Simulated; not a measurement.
Consider LiBr.

Space group Fm-3m.

Input file:

```
crystal:
  lattice:
    - [0.0, 2.75065, 2.75065]
    - [2.75065, 0.0, 2.75065]
    - [2.75065, 2.75065, 0.0]
  atoms:
    - { symbol: Li, position: [0.0, 0.0, 0.0] }
    - { symbol: Br, position: [0.5, 0.5, 0.5] }
basis:
  ecutwfc: 420
  fft_grid_basis: typed
kpoints:
  mp_grid: { grid: [10, 10, 10] }
hamiltonian:
  xc: pbe
  pseudopotentials: { kind: paw }
scf:
  occupations: { method: gaussian, width: 0.05 }
output:
  forces: true
  stress: true
  eigenvalues: true
  bader: true
  write_density: true
  volumetric_format: npy
  elf: true
```

Launched as:

```sh
dft run input.yaml --threads 1 --pin off --max-ram 3072MiB --backend cpu --events-out ev --progress --plain --runs-dir out
```

The picture shows the conventional cell (a = 5.50 Å, b = 5.50 Å, c = 5.50 Å, α = 90.00°, β = 90.00°, γ = 90.00°).

Level of theory: DFT PBE, scalar-relativistic, plane waves, PAW.

Predict the deformation density (crystal less neutral atoms): where will charge gather?

Br–Li (2.75 Å): Δρ is +0.02 e/Å³ at the midpoint. Over the whole cell, outside the masked cores, the largest gain, 0.04 e/Å³, lies 1.0 Å from a bromine nucleus, and the largest loss, 0.014 e/Å³, lies 2.3 Å from a lithium nucleus and 2.3 Å from a bromine one. In all about 0.11 e an atom is rearranged against the free atoms. Bader charges: Li +0.90 and Br −0.90 e.

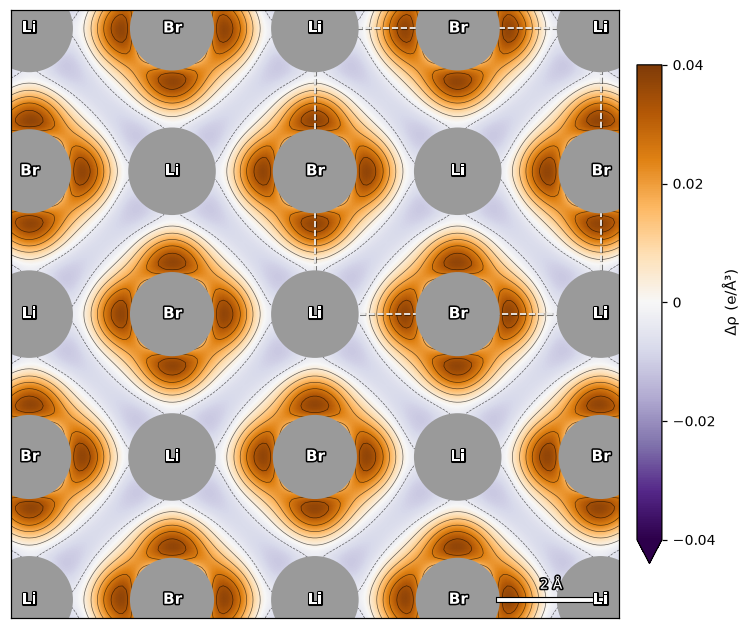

Computed deformation density: a map on the (100) plane of the conventional cell, with grey discs over the atomic cores.

Cores are masked to 0.8 Å (Li) and 0.8 Å (Br).

The plotted fields are those of the smooth pseudo-waves, so they aren't physical inside the PAW spheres.

The run behind this (2 atoms in its input) needed 10 s (wall time) on one thread of Arm Neoverse V1, with a peak memory of 0.29 GiB. The host was shared, so the time is rough. The program was a development build.
